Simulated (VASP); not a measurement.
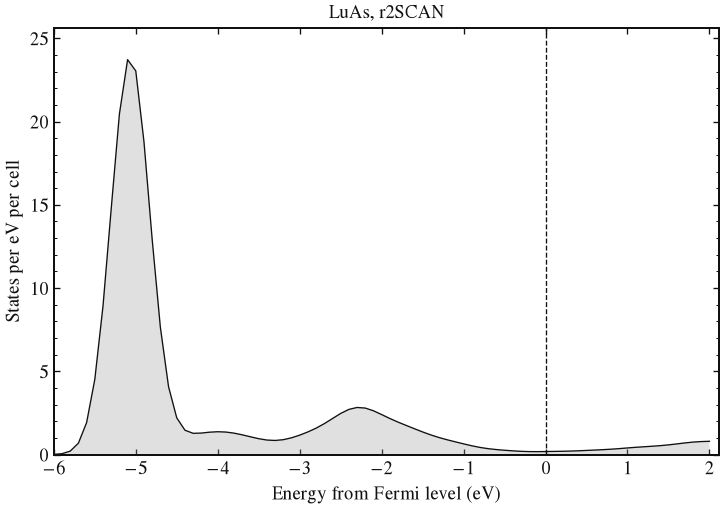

Density of states. Energies are counted from the Fermi level. The DOS curve is built from the levels of the k mesh with Gaussians 0.55 eV wide, which also blur the band edges; ripples of that width can come from the mesh.

System: rocksalt LuAs, space group Fm-3m (No. 225), 2 atoms in the primitive cell; cubic a = 5.619 Å.

Computed with VASP: r2SCAN, VASP PAW PBE potentials, release 64 (Lu, As), no spin polarisation, no spin-orbit coupling, 12×12×12 k mesh, 520 eV cutoff, Methfessel-Paxton smearing of 0.1 eV.

Question: What is the density of states at the Fermi level?

Answer: It is a metal. The density of states at the Fermi level is about 0.19 per eV and cell (mean within 0.25 eV), or 0.093 per atom.

The PAW data sets were made with another functional. Spin-orbit coupling is left out, which matters for Lu and As. Semilocal functionals put the filled 4f levels of Lu too high. The cell is at 3 GPa in this functional. The cell was derived from a database entry in an earlier step, so it needn't be the measured one.

Run time: the r2SCAN band structure behind this (2 atoms in its input) needed 2.4 min of wall time on 4 MPI ranks of Intel Xeon 6975P-C (Granite Rapids). Command: `mpirun -np 4 vasp_std > vasp.out`. The host was shared with other jobs.
